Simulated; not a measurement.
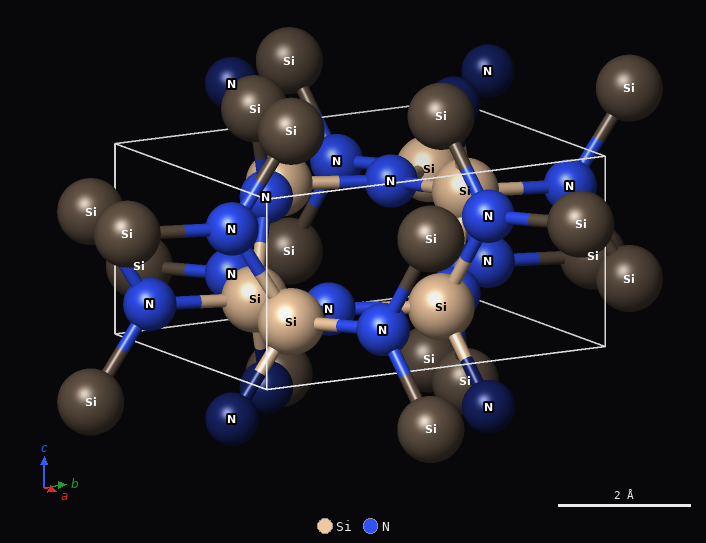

Shown here is a ball-and-stick view of the crystal, taken slightly off an axis. The lines enclose the conventional unit cell; boundary atoms appear with their images. Bonded atoms from the next cells complete the picture, in fainter colours.

Si3N4, space group P6_3/m (No. 176), a = 7.606 Å, b = 7.606 Å, c = 2.906 Å, α = 90.00°, β = 90.00°, γ = 120.00°. The structure comes from a structure listed in the Materials Project. Earlier steps of the study may have refined or changed the cell and positions. It was run through an electronic-structure code as a DFT input.

This one geometry was computed with an electronic-structure code (DFT, plane waves, PAW) at four levels of theory: PBE0, r2SCAN, HSE06 and PBE. It was relaxed beforehand with r2SCAN.

Q: Which level gives the highest pressure at this volume, and what does that say about its equilibrium volume?

A: Highest: PBE (5.7 GPa), which points to the largest equilibrium volume. Lowest, with the smallest volume: PBE0 (-0.8 GPa) and HSE06 (-0.7 GPa). Levels within 0.5 GPa of each other can't be told apart.

Q: How does the band gap change with the level of theory?

A: PBE: a gap of 4.34 eV, indirect; r2SCAN: a gap of 4.99 eV, indirect; HSE06: a gap of 5.77 eV, indirect; PBE0: a gap of 6.54 eV, indirect.

Q: Collect the results in a table.

A:
| level | cutoff (eV) | k-mesh of the run's cell | gap (eV) | pressure (GPa) |
| --- | --- | --- | --- | --- |
| PBE0 | 420 | 3×3×6 | 6.54 | -0.8 |
| r2SCAN | 500 | 6×6×8 | 4.99 | 0.0 |
| HSE06 | 420 | 3×3×6 | 5.77 | -0.7 |
| PBE | 420 | 6×6×8 | 4.34 | 5.7 |

Gaps are taken on the k-mesh, the band path or extra points of each run.

Wall times with 14 atoms in the input: r2SCAN single point, 17 s; PBE band structure, 23 s; PBE0 single point, 74 s; HSE06 single point, 80 s. They ran on one NVIDIA H100 GPU, with 2 threads of AMD EPYC 7R13 (Zen 3). The times give a sense of scale, and aren't a controlled comparison. The hosts were shared, so the times are rough. The program was a development build.
